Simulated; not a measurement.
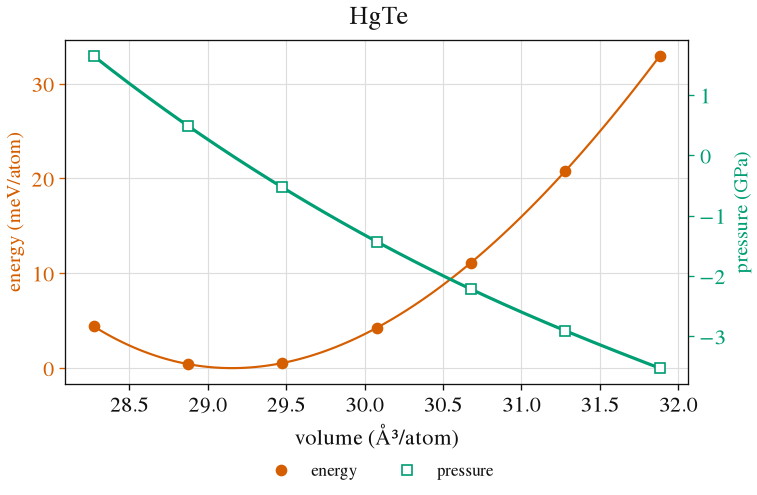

Figure. Energy and pressure against volume for HgTe, space group Cmcm (No. 63).

A third-order Birch–Murnaghan fit gives V0 = 29.16 Å³/atom, B0 = 49.7 GPa and B′ = 5.2. The energy is 4.41 meV/atom at volume 28.27 Å³/atom and 32.90 meV/atom at 31.88 Å³/atom; the lowest computed point is at volume 28.87 Å³/atom (0.43 meV/atom). The pressure falls from 1.65 GPa at volume 28.27 Å³/atom to −3.53 GPa at 31.88 Å³/atom, and changes sign near 29.16 Å³/atom.

Computed with an electronic-structure code: plane-wave DFT, no spin polarisation; energies at scaled volumes of the given cell, shape and fractions fixed, counted from the fit's minimum, third-order Birch-Murnaghan fit. Level: r2SCAN.

| setting | value |
| --- | --- |
| k mesh | 6×6×5 |
| occupations | Fermi–Dirac |
| smearing width | 0.05 eV |
| potentials | built-in PAW |
| wave cutoff | 500 eV |
| density cutoff | 2000 eV |

The given structure:
```
Hg Te
1.0
     2.99252   -3.46693    0.00000
     2.99252    3.46693    0.00000
     0.00000    0.00000    5.79816
Hg Te
2 2
Cartesian
  2.9925 -1.0883 1.4495
  2.9925 1.0883 4.3486
  2.9925 1.9748 1.4495
  2.9925 -1.9748 4.3486
```

Caveats: spin-orbit coupling left out, heavy elements; the atomic fractions, and in a volume scan the shape, are frozen while scaling, which makes layered, chain and framework solids too stiff.

The r2SCAN equation of state behind this (4 atoms in its input) took 41 s of wall time on 2 threads of Intel Xeon 6975P-C (Granite Rapids). The host was shared with other jobs. The program was a development build.
